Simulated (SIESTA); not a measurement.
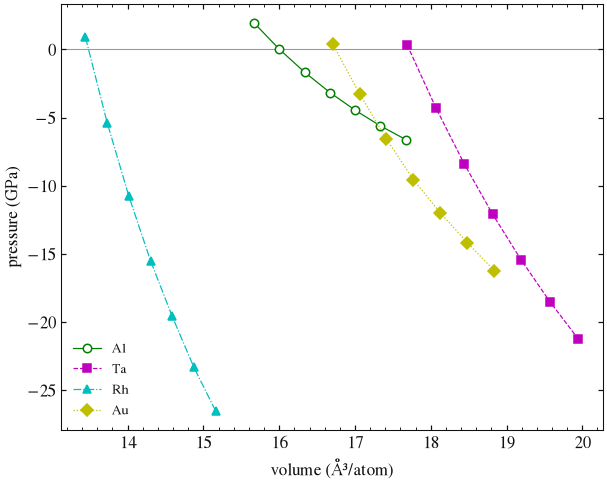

Plotted: pressure against volume, with one curve for each element, for Al, Au, Rh and Ta (all in space group P6_3/mmc (No. 194)).

How it was computed, with SIESTA 5.4.2: DFT in numerical atomic orbitals with pseudopotentials, no spin polarisation; energies at scaled volumes of the given cell, shape and fractions fixed, counted from the fit's minimum, third-order Birch-Murnaghan fit. Level: LDA.

- occupations: Fermi–Dirac
- smearing width: 0.05 eV
- potentials: PseudoDojo 0.4 standard, converted to PSML, two zetas on semicore shells

Settings that differ: Al: k mesh 11×11×6; Ta: k mesh 11×11×5; Rh: k mesh 11×11×6; Au: k mesh 11×11×6.

Tabulate the plotted points.

Al:
```csv
volume (Å³/atom),pressure (GPa)
15.67,1.94
16.00,0.01
16.34,-1.67
16.67,-3.16
17.00,-4.46
17.34,-5.61
17.67,-6.61
```

Ta:
```csv
volume (Å³/atom),pressure (GPa)
17.69,0.32
18.07,-4.26
18.44,-8.40
18.82,-12.11
19.19,-15.46
19.57,-18.50
19.95,-21.25
```

Rh:
```csv
volume (Å³/atom),pressure (GPa)
13.44,0.88
13.73,-5.37
14.02,-10.76
14.30,-15.50
14.59,-19.58
14.87,-23.32
15.16,-26.51
```

Au:
```csv
volume (Å³/atom),pressure (GPa)
16.70,0.42
17.06,-3.25
17.42,-6.57
17.77,-9.56
18.13,-11.99
18.48,-14.17
18.84,-16.23
```

Caveats: the fit and the printed pressures may not fully agree, or the minimum may lie near the end of the range (Ta, Rh, Au); mulliken charges mean little with such far-reaching orbitals; short basis over semicore shells (Ta, Au); spin-orbit coupling left out, heavy elements (Au); the atomic fractions, and in a volume scan the shape, are frozen while scaling, which makes layered, chain and framework solids too stiff.

Time and hardware: 4 timed runs behind this (LDA equation of state; inputs of 2 atoms) took 4.3 to 7.8 min of wall time each, on one thread of various AMD EPYC, Arm Neoverse and Intel Xeon processors. The hosts were shared with other jobs, which can slow a run.
